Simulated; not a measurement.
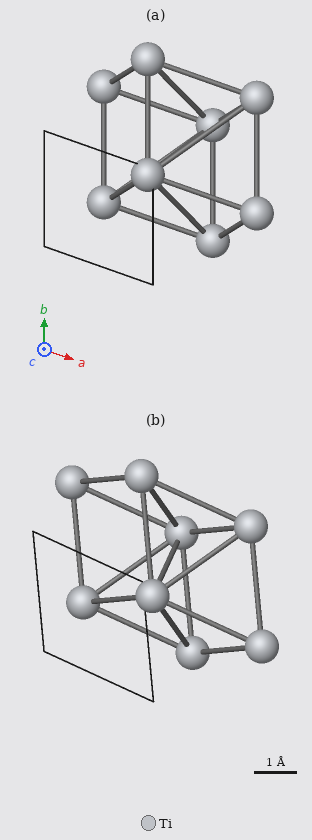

The structure of a crystal of Ti (set up in P-1) before (top) and after (bottom) a relaxation, at one scale.

A ball-and-stick model of the cell of the calculation, repeated 2 × 2 × 1 with one cell outlined, seen along the c axis.

Case: a zone-boundary wave of random shape, sigma 0.4 Å; relaxed back.

Computed with an electronic-structure code, DFT r2SCAN, scalar-relativistic, plane waves, PAW.

The input:
```yaml
crystal:
  lattice:
    - [-1.6258948731, 1.6258948731, 1.6258948731]
    - [1.6258948731, -1.6258948731, 1.6258948731]
    - [3.2517897461, 3.2517897461, 0.0]
  atoms:
    - { symbol: Ti, position: [-0.0481481515, -0.0640817809, -0.0408473928] }
    - { symbol: Ti, position: [0.5481481515, 0.5640817809, 0.5408473928] }
basis:
  ecutwfc: 500
kpoints:
  mp_grid: { grid: [12, 12, 8] }
hamiltonian:
  xc: r2scan
scf:
  occupations: { method: gaussian, width: 0.15 }
output:
  forces: true
  stress: true
  eigenvalues: true
relax:
  adjacent_minimum: "off"
  f_tol: 0.01
  max_steps: 80
  cell: { stress_tol: 0.1 }
```

Command:
```bash
dft run input.yaml --threads 1 --pin off --max-ram 2560MiB --backend cpu --events-out ev --progress --plain --runs-dir out
```

> Summarise the run.

The run was cut off at its time limit before the program reported convergence, but its last step already meets the force threshold: the largest component is 0.0013 eV/Å against 0.01 eV/Å. The pressure is within 0.01 GPa of its target. The energy falls by 296 meV per atom in 7 geometry steps. The largest force component goes from 1 to 0.0013 eV/Å. Pressure: 2.21 GPa at the start and 0.00 GPa at the end. The largest moves relative to the cell, 0.46 Å, are those of Ti1 and Ti2. Ti1 goes roughly along [3 0 1]. The volume changes by +0.7 %, with a = b 2.816 → 2.936 Å (+4.3 %), c 4.599 → 4.638 Å (+0.8 %), γ 109.5° → 120.0°. Near-neighbour distances that change, for instance: Ti1–Ti2 3.076 → 4.108 Å, Ti1–Ti2 (another image) 3.499 → 2.873 Å, Ti1–Ti2 (another image) 2.301 → 2.872 Å, Ti1–Ti2 (another image) 3.335 → 2.872 Å. New near contacts form: Ti1–Ti2 (3.50 → 2.87 Å). The space group (tolerance 0.01 Å) goes from P-1 (No. 2) to P6_3/mmc (No. 194).

The r2SCAN cell relaxation behind this (2 atoms in its input) was stopped at its time limit after 11 min of wall time on one thread of AMD EPYC (Zen 3), with a peak memory of 0.75 GiB. The host was shared, so the time is rough. The program was a development build.
